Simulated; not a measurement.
System: FeSn15S32 (cell with a defect).

Input

```
crystal:
  lattice:
    - [9.257812285, -3.2070002489, 6.8276762004]
    - [1.851562457, 9.6210007467, -6.8276762004]
    - [-9.257812285, 3.2070002489, 6.8276762004]
  atoms:
    - { symbol: Fe, position: [0.25, 0.125, 0.875], spin: 4.0 }
    - { symbol: Sn, position: [0.0019445775, 0.0012181862, -0.0023510529] }
    - { symbol: Sn, position: [0.5003638162, 0.000346421, 0.5010913902] }
    - { symbol: Sn, position: [-0.0003638162, 0.249653579, 0.2489086098] }
    - { symbol: Sn, position: [0.4980554225, 0.2487818138, 0.7523510529] }
    - { symbol: Sn, position: [-0.0003638162, 0.5007275739, 0.4999826048] }
    - { symbol: Sn, position: [0.0019445775, 0.7542956305, 0.7507263913] }
    - { symbol: Sn, position: [0.75, 0.125, 0.375] }
    - { symbol: Sn, position: [0.25, 0.3724767623, 0.1224767623] }
    - { symbol: Sn, position: [0.75, 0.3762559185, 0.6262559185] }
    - { symbol: Sn, position: [0.25, 0.625, 0.375] }
    - { symbol: Sn, position: [0.75, 0.625, 0.875] }
    - { symbol: Sn, position: [0.25, 0.8775232377, 0.6275232377] }
    - { symbol: Sn, position: [0.4980554225, 0.4957043695, -0.0007263913] }
    - { symbol: Sn, position: [0.5003638162, 0.7492724261, 0.2500173952] }
    - { symbol: Sn, position: [0.75, 0.8737440815, 0.1237440815] }
    - { symbol: S, position: [0.4252905306, 0.3124404597, 0.08766234] }
    - { symbol: S, position: [0.1920952707, 0.2091120576, 0.2326181769] }
    - { symbol: S, position: [0.6904232273, 0.2083729489, 0.7346508703] }
    - { symbol: S, position: [0.1908001869, 0.4582588542, 0.4825413327] }
    - { symbol: S, position: [0.6931064036, 0.4592685957, 0.9838378079] }
    - { symbol: S, position: [0.1920952707, 0.7094770938, 0.7329832131] }
    - { symbol: S, position: [0.1981288367, 0.9753268999, 0.9728019368] }
    - { symbol: S, position: [0.9410929413, 0.3340185699, 0.608473328] }
    - { symbol: S, position: [0.4412962597, 0.5816496904, 0.3567833503] }
    - { symbol: S, position: [0.9432385739, 0.586281869, 0.8586336571] }
    - { symbol: S, position: [0.4412962597, 0.8345129094, 0.6096465693] }
    - { symbol: S, position: [0.9432385739, 0.8346049168, 0.1069567049] }
    - { symbol: S, position: [0.4252905306, 0.0876281906, 0.862850071] }
    - { symbol: S, position: [0.6904232273, 0.705772357, 0.2320502784] }
    - { symbol: S, position: [0.6916512629, 0.9583869096, 0.4832643533] }
    - { symbol: S, position: [0.9410929413, 0.0826196133, 0.3570743714] }
    - { symbol: S, position: [0.8083487371, 0.2916130904, 0.2667356467] }
    - { symbol: S, position: [0.5589070587, 0.1673803867, 0.3929256286] }
    - { symbol: S, position: [0.0747094694, 0.1623718094, 0.887149929] }
    - { symbol: S, position: [0.5567614261, 0.4153950832, 0.6430432951] }
    - { symbol: S, position: [0.0587037403, 0.4154870906, 0.1403534307] }
    - { symbol: S, position: [0.5567614261, 0.663718131, 0.8913663429] }
    - { symbol: S, position: [0.5589070587, 0.9159814301, 0.141526672] }
    - { symbol: S, position: [0.3018711633, 0.2746731001, 0.7771980632] }
    - { symbol: S, position: [0.8095767727, 0.544227643, 0.5179497216] }
    - { symbol: S, position: [0.3079047293, 0.5405229062, 0.0170167869] }
    - { symbol: S, position: [0.8068935964, 0.7907314043, 0.7661621921] }
    - { symbol: S, position: [0.3091998131, 0.7917411458, 0.2674586673] }
    - { symbol: S, position: [0.8095767727, 0.0416270511, 0.0153491297] }
    - { symbol: S, position: [0.0587037403, 0.6683503096, 0.3932166497] }
    - { symbol: S, position: [0.0747094694, 0.9375595403, 0.66233766] }
    - { symbol: S, position: [0.3079047293, 0.0408879424, 0.5173818231] }
  host:
    lattice:
      - [3.703124914, 0.0, 0.0]
      - [-1.851562457, 3.2070002489, 0.0]
      - [0.0, 0.0, 6.8276762004]
    atoms:
      - { symbol: Sn, position: [0.0, 0.0, 0.0] }
      - { symbol: S, position: [0.3333333333, 0.6666666667, 0.2164499868] }
      - { symbol: S, position: [0.6666666667, 0.3333333333, 0.7835500132] }
basis:
  ecutwfc: 420
  xc_grid: 2
kpoints:
  mp_grid: { grid: [2, 2, 2], shift: [0.5, 0.5, 0.5] }
hamiltonian:
  xc: pbe
scf:
  occupations: { method: gaussian, width: 0.01 }
output:
  forces: true
  stress: false
  eigenvalues: true
  populations: true
  charged_corrections:
    defect_position: [0.25, 0.125, 0.875]
    epsilon: [[16.6789, 0.0, 0.0], [0.0, 16.6789, 0.0], [0.0, 0.0, 3.6595]]
  write_density: true
  write_potential: true
  elf: true
  volumetric_format: npy
magnetization:
  spin_polarized: true
relax:
  adjacent_minimum: "off"
  f_tol: 0.025
  max_steps: 45
```

Command:

```sh
dft run input.yaml --threads 4 --pin off --max-ram 10240MiB --backend cpu --events-out ev --progress --plain --runs-dir out
```

Spin-polarised.

All numbers below come from DFT PBE, scalar-relativistic, plane waves, PAW.

### Predict the valence pseudo-density, electron localisation function and spin density between the atoms.

Sn–S (2.60 Å): ρ at the midpoint is about 0.43 e/Å³; the ELF peaks at about 0.90 in the valence shell of S, 0.8 Å from its nucleus, and is about 0.55 at the midpoint.
The largest spin moments sit on Fe: +1.9 μB in one cell of 48 atoms: a single local moment. The cell of the calculation (48 atoms) carries 2.0 μB of net spin moment.

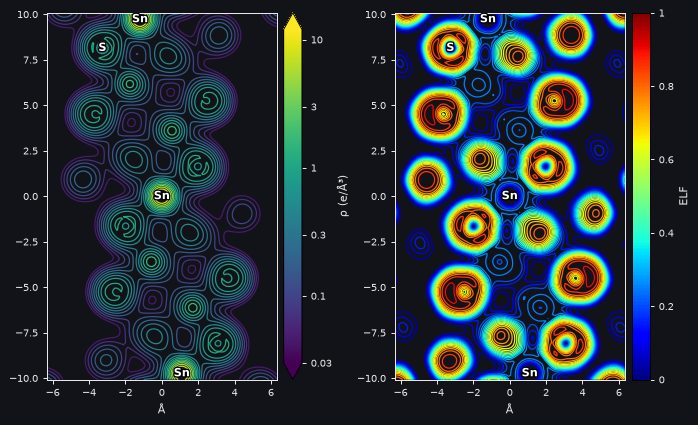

Computed valence pseudo-density and electron localisation function on the (101) plane of the calculation cell, in this order. Atoms just off the plane (Sn, 0.7 Å away and S, 0.3 Å away) can leave unmarked features too.

Core electrons are frozen (PAW), and the valence fields are smoothed inside the atomic spheres.

Timing: a run of the PBE relaxation behind this (48 atoms in its input) took 4.5 min (wall time) on 4 threads of Arm Neoverse V1, with a peak memory of 4.5 GiB. The machine was shared, and the program was a development build.
